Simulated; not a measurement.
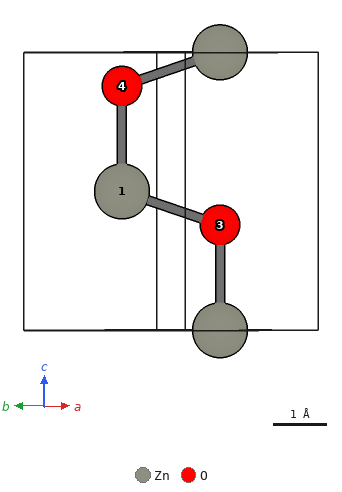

*The input geometry (ball-and-stick view of the cell of the calculation, seen at an oblique angle; atoms are numbered from 1 in the order of the input).*

Near neighbours in the crystal (not all of them lie inside the picture): Zn has 4 O at 2.00 to 2.01 Å; O has 4 Zn at 2.00 to 2.01 Å.

Run report: ZnO, band-structure calculation

- system: ZnO (P6₃mc, 4 atoms in the cell)
- method: DFT PBE, scalar-relativistic, plane waves, PAW, no spin polarisation

The structure derives from an entry of the Crystallography Open Database. Figures and captions count atoms from 1; the log counts them from 0 in places.

## What the program printed
```
scf.n_extra_bands = 10 over 18 filled bands (N_el = 36.0): the run solves 28 bands
Engine: dft, aarch64-unknown-linux-gnu
Pseudopotentials: kind: paw
Pseudopotential: Zn, paw, valence charge 12, recommended cutoff 420 eV (normal), Zn.paw
Pseudopotential: O, paw, valence charge 6, recommended cutoff 420 eV (normal), O.paw
Functional definition: PBE
  parameter kappa = 0.804
  parameter beta = 0.06672455060314922
  exchange = pbe_x(kappa = kappa, mu = beta*pi^2/3)
  correlation = pbe_c(beta = beta)
Crystal: 4 atoms, lattice volume = 49.303 Å³
Basis set: ecut = 420 eV, 989 PW (Γ), exchange–correlation on 48×48×72 points (8 copies of the dense FFT grid, shifted against one another)
Bands: 28, of which v1, the nominal top of the filled ones, is band 18 counted from 1 (17 counted from 0)
Symmetry: 12 space group operations
Space group: P63mc (ITA 186), of the structure as read, at distance tolerance 3.7e-5 Å
k-points: 76 of 864 (time reversal used)
Non-local potential: Zn, projectors of the file, l = 0: 2, l = 1: 2, l = 2: 3, l = 3: 1
Non-local potential: O, projectors of the file, l = 0: 2, l = 1: 2, l = 2: 1
PAW form: soft (Blöchl's): semilocal exchange-correlation on the pseudo side does not see the compensation charge
PAW one-centre angular grid: Zn, 590 points (default); XC on 64 Gauss nodes
PAW one-centre angular grid: O, 110 points (default); XC on 64 Gauss nodes
Initial density: superposition of atomic densities (neutral atoms: chi_scale 0, normalization atom), corrected by the library's trained network
Initial wavefunctions: pseudopotential atomic-orbital guess
Functional: x = pbe(κ = 0.804, μ = 0.2195149727645171), c = pbe(β = 0.06672455060314922)
SCF iter   1: F=—  HF=-7773.691613 eV  |F-HF|=—  |Δ(HF+E_count)|=         —  Δρ=6.25e-4  dr2=6.84e-5  ethr=1.77e-3  ⟨swp⟩=5.9  Hψ=10011  notcnv=0  defer=1
preconditioner: auto → Resta (q_TF=auto, 2.589 Å⁻¹)  ε∞=4.7  [insulator: Δε(μ)=0.744 eV  Ē_g=16.424 eV  σ=0.020 eV  W_gap=1.00  n_scr=22 (ndim 8)  ℏωp=31.7 eV  f_vac=0.043  D(μ)=0.00/eV (n_scr^D=0)  ε∞_Penn≈4.7]
SCF iter   2: F=—  HF=-7773.693013 eV  |F-HF|=—  |Δ(HF+E_count)|=   1.40e-3  Δρ=4.06e-4  dr2=2.54e-5  ethr=1.90e-7  ⟨swp⟩=3.2  Hψ=5071  notcnv=0  defer=76
SCF iter   3: F=—  HF=-7773.693082 eV  |F-HF|=—  |Δ(HF+E_count)|=   6.93e-5  Δρ=2.33e-4  dr2=1.10e-5  ethr=7.05e-8  ⟨swp⟩=2.0  Hψ=3177  notcnv=0  defer=76
SCF iter   4: F=—  HF=-7773.693122 eV  |F-HF|=—  |Δ(HF+E_count)|=   3.97e-5  Δρ=8.64e-5  dr2=1.70e-6  ethr=3.06e-8  ⟨swp⟩=2.0  Hψ=3009  notcnv=0  defer=76
SCF iter   5: F=—  HF=-7773.693130 eV  |F-HF|=—  |Δ(HF+E_count)|=   7.90e-6  Δρ=2.20e-5  dr2=1.24e-7  ethr=4.72e-9  ⟨swp⟩=2.0  Hψ=3263  notcnv=0  defer=76
SCF iter   6: F=-7773.693130 eV  HF=-7773.693130 eV  |F-HF|=2.27e-8  |Δ(HF+E_count)|=   5.15e-7  Δρ=1.16e-5  dr2=4.85e-8  ethr=2.78e-10  ⟨swp⟩=11.0  Hψ=14498  notcnv=0
SCF 1 converged in 6 iterations: F = -7773.693130 eV  dr2 = 4.85e-8
  greatest PAW one-centre occupation: 0.987 electrons in one spin orbital (limit 2), on the Zn atom at site 0 (counted from 0), in its partial waves of l = 2
```

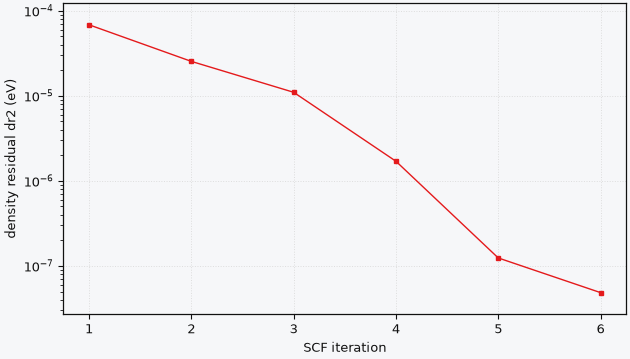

*Convergence of the self-consistent field: density residual dr2 against the SCF iteration.*

The residual falls at every step.

```
NSCF: frozen V_eff on 129 k-points
NSCF: frozen V_eff on 185 k-points
SCF converged after 6 iterations
Free energy (F): -7773.693130 eV
Harris-Foulkes:  -7773.693130 eV  (|F-HF|=2.27e-8)
Internal energy: -7773.693130 eV  (E = F + TS)
E sigma→0 (E₀):  -7773.693130 eV
Fermi energy:    7.080511 eV
--- Per-component energies (eV) ---
  E_band       = 50.898700
  E_kinetic    = 610.035964
  E_local      = -4056.035798  (includes V_loc(G=0)·N_el)
  E_nonlocal   = 1335.253141
  E_hartree    = 1665.277662
  E_xc         = -419.300803
  E_vxc        = -288.962881  (∫ρ·V_xc dr)
  E_paw        = -3980.681116  (= ΣΔE_a)
  E_vpaw       = -879.957402  (= ΣTr[D̂ρ^β])
  E_aug_tail   = 0.004160  (compensation charges beyond the density's cutoff)
  E_ewald      = -2928.246341
  E_smearing   = -0.000000  (= −TS)
  E_closure    = -0.000000  (closes the sum)
  Σ components = -7773.693130   (vs F -7773.693130, Δ=0.00e0)
--- Forces (eV/Å), atoms counted from 1 ---
  atom   1  Zn     0.00000000    -0.00000000    -0.00073195
  atom   2  Zn     0.00000000     0.00000000    -0.00073195
  atom   3  O      0.00000000    -0.00000000     0.00069914
  atom   4  O     -0.00000000     0.00000000     0.00069914
  max |Σ_I F_I| component: 6.56e-5 eV/Å
--- Stress (GPa, compression-positive) ---
        0.002455       0.000000      -0.000000
        0.000000       0.002455       0.000000
       -0.000000       0.000000       0.021626
  P = ⅓ Tr σ = 0.0088 GPa (0.088 kbar)
--- Band table (eV; the first three rows and the last of 76) ---
  k-point 0: bands = ["-11.0939", "-10.4248", "1.1632", "1.1632", "1.2023", "1.3418", "1.3450", "1.3450", "2.2372", "2.2372", "2.4292", "2.4292", "2.6959", "5.9579", "5.9579", "6.6292", "6.7083", "6.7083", "7.4523", "11.8226", "14.7851", "19.4642", "19.4642", "20.4742", "20.6590", "20.6590", "23.0746", "24.6858"]
  k-point 1: bands = ["-11.0513", "-10.4719", "1.1587", "1.1699", "1.1699", "1.2081", "1.3267", "1.3267", "2.2548", "2.2548", "2.4217", "2.4217", "3.0133", "6.0093", "6.0093", "6.0664", "6.6593", "6.6593", "8.0986", "11.5882", "14.9977", "19.4701", "19.4701", "19.5814", "20.4778", "20.4778", "23.3957", "24.9666"]
  k-point 2: bands = ["-10.9333", "-10.5988", "1.0390", "1.0631", "1.1919", "1.1919", "1.2816", "1.2816", "2.2994", "2.2994", "2.3965", "2.3965", "3.6946", "5.2790", "6.1487", "6.1487", "6.5244", "6.5244", "9.0854", "10.9608", "15.6174", "18.0245", "19.5372", "19.5372", "20.0929", "20.0929", "23.9587", "25.4958"]
  k-point 75: bands = ["-10.2938", "-10.2938", "1.1880", "1.1880", "1.3848", "1.3848", "1.8916", "1.8916", "2.2457", "2.2457", "2.7231", "2.7231", "3.0718", "3.0718", "4.1305", "4.1305", "5.5243", "5.5243", "14.5135", "14.5135", "14.6694", "14.6694", "15.3822", "15.3822", "22.2136", "22.2136", "22.3379", "22.3379"]
--- Löwdin populations: 4 sites ---
  site symbol       q [e]
     0     Zn     10.5828
     1     Zn     10.5828
     2      O      7.2449
     3      O      7.2449
  spilling = 0.009571 (of n_electrons = 36.000000)
--- Bader charges: 4 sites ---
  site symbol  charge [e]  shift [e]
     0     Zn      1.2139     0.0107
     1     Zn      1.2139     0.0107
     2      O     -1.2139     0.0107
     3      O     -1.2139     0.0107
  estimated error of the sums over rays = 3.1e-4 e
```

## File bader_charges.tsv
```
# site	symbol	x_ang	y_ang	z_ang	partial_charge_e	electrons	volume_ang3	relative_density_drop	shared_charge_e	partial_wave_shift_e
# quadrature_error_electrons = 3.1e-4
0	Zn	0.0000	1.8934	2.6465	1.21393	28.78607	11.28	-	1.21393	0.01066
1	Zn	1.6397	0.9467	-0.0002	1.21391	28.78609	11.28	-	1.21391	0.01066
2	O	1.6397	0.9467	2.0064	-1.21392	9.21392	13.37	-	-1.21392	0.01066
3	O	0.0000	1.8934	4.6530	-1.21393	9.21393	13.37	-	-1.21393	0.01066
```

## File populations.tsv
```
# site	symbol	l	j	q
# orbitals = lowdin
# n_electrons = 36.000000
# spilling = 0.009571
0	Zn	0_4S	-	0.604946
0	Zn	2_3D	-	9.977884
1	Zn	0_4S	-	0.604946
1	Zn	2_3D	-	9.977884
2	O	0_2S	-	1.876478
2	O	1_2P	-	5.368415
3	O	0_2S	-	1.876478
3	O	1_2P	-	5.368415
```

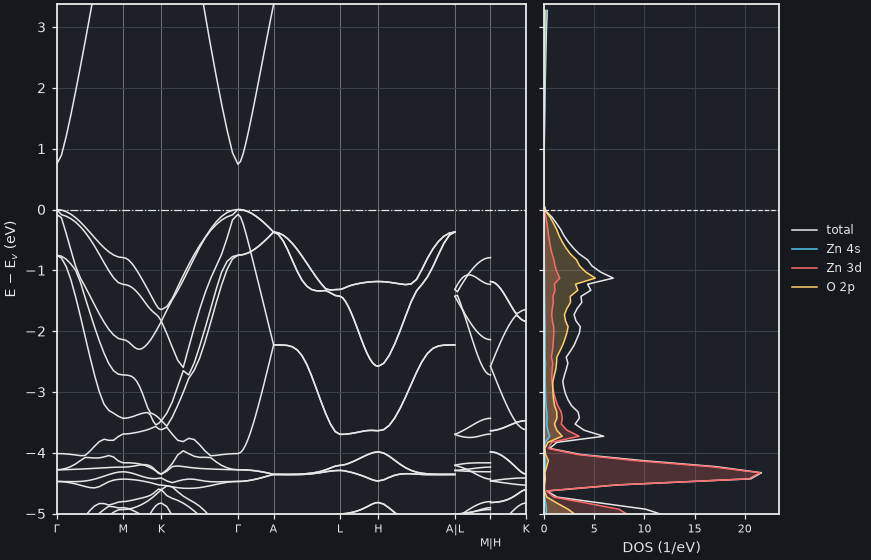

*Band structure along Γ–M–K–Γ–A–L–H–A|L–M|H–K and density of states (projected on Löwdin-orthogonalised atomic shells), with energies from the valence-band top.*

There is a gap of 0.74 eV on this path, direct, at Γ.

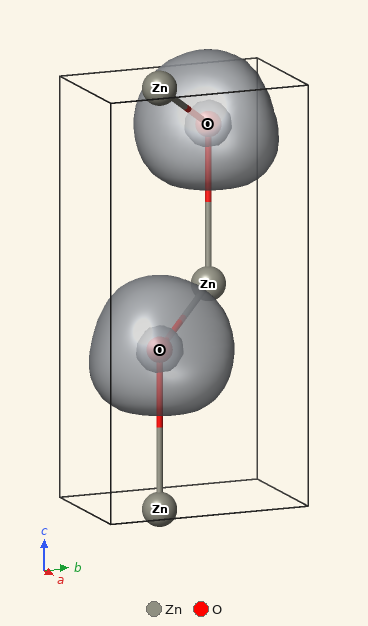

*Isosurface of the ELF at 0.6 (grey), seen slightly off an axis. Core shells and regions of very low density are left out. Sticks mark near contacts. The outline is the cell set on symmetry axes.*

Profiles from the grid: Zn–O (2.00 Å): the ELF is about 0.25 at the midpoint. The plotted fields are those of the smooth pseudo-waves, so they aren't physical inside the PAW spheres.

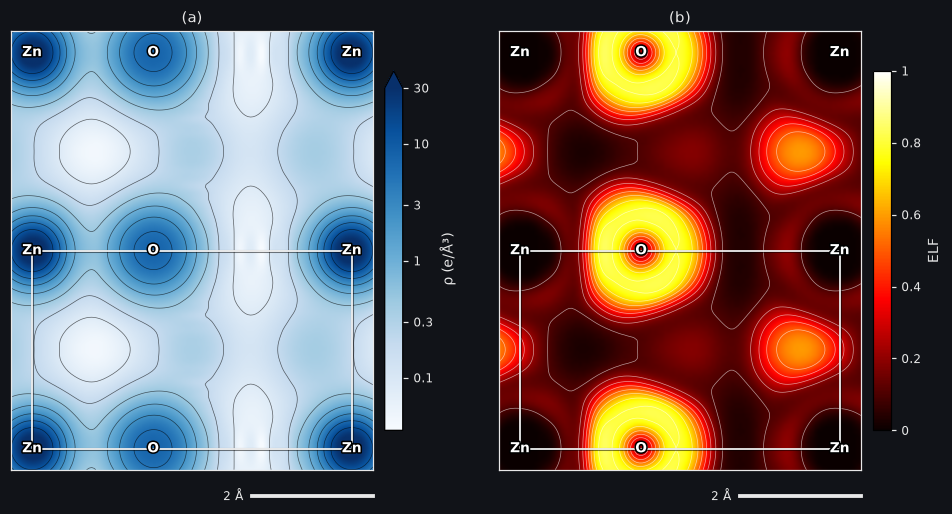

*(a) valence charge density (pseudo); (b) ELF on the (11̄0) plane of the conventional cell.*

The section cuts through Zn and O sites. Zn–O (2.01 Å): ρ is about 0.55 e/Å³ halfway; the ELF is about 0.25 at the midpoint. Away from the nuclei the density in this plane falls to 0.04 e/Å³ at its lowest.

The run was set up as follows.

## Input
```yaml
crystal:
  lattice:
    - [3.2794963784, 0.0, 0.0]
    - [-1.6397481892, 2.8401271753, 0.0]
    - [0.0, 0.0, 5.2933196489]
  atoms:
    - { symbol: Zn, position: [0.3333333333, 0.6666666667, 0.4999697863] }
    - { symbol: Zn, position: [0.6666666667, 0.3333333333, -3.02137e-05] }
    - { symbol: O, position: [0.6666666667, 0.3333333333, 0.3790402137] }
    - { symbol: O, position: [0.3333333333, 0.6666666667, 0.8790402137] }
basis:
  ecutwfc: 420
kpoints:
  mp_grid: { grid: [12, 12, 6] }
  band_path:
    path:
      - [[0.0, 0.0, 0.0], [0.5, 0.0, 0.0], [0.33333333, 0.33333333, 0.0], [0.0, 0.0, 0.0], [0.0, 0.0, 0.5], [0.5, 0.0, 0.5], [0.33333333, 0.33333333, 0.5], [0.0, 0.0, 0.5]]
      - [[0.5, 0.0, 0.5], [0.5, 0.0, 0.0]]
      - [[0.33333333, 0.33333333, 0.5], [0.33333333, 0.33333333, 0.0]]
    npoints: 14
hamiltonian:
  xc: pbe
scf:
  occupations: { method: gaussian, width: 0.02 }
  n_extra_bands: 10
output:
  forces: true
  stress: true
  eigenvalues: true
  populations: true
  dos: { projected: true, de: 0.02, nscf_kmesh: { grid: [18, 18, 9] } }
  bader: true
  write_density: true
  write_potential: true
  elf: true
  volumetric_format: npy
```

Run as:
```bash
dft run input.yaml --threads 1 --pin off --max-ram 2560MiB --backend cpu --events-out ev --progress --plain --runs-dir out
```

## Key numbers

```json
{"quantity": "outcome", "value": "converged"}
{"quantity": "space group (tolerance 0.01 Å)", "value": "P6₃mc (186)"}
{"quantity": "electrons treated", "value": "36"}
{"quantity": "free energy", "value": "−7773.6931 eV"}
{"quantity": "Fermi energy", "value": "7.081 eV"}
{"quantity": "gap on the k-point mesh", "value": "0.74 eV"}
{"quantity": "gap on the band path", "value": "0.74 eV"}
{"quantity": "pressure", "value": "0.01 GPa"}
{"quantity": "largest force (length of the vector)", "value": "0.001 eV/Å"}
{"quantity": "hardware", "value": "1 thread of Arm Neoverse V1, 24 GiB of memory available, shared host"}
{"quantity": "wall time", "value": "81 s"}
{"quantity": "peak memory", "value": "0.39 GiB"}
```
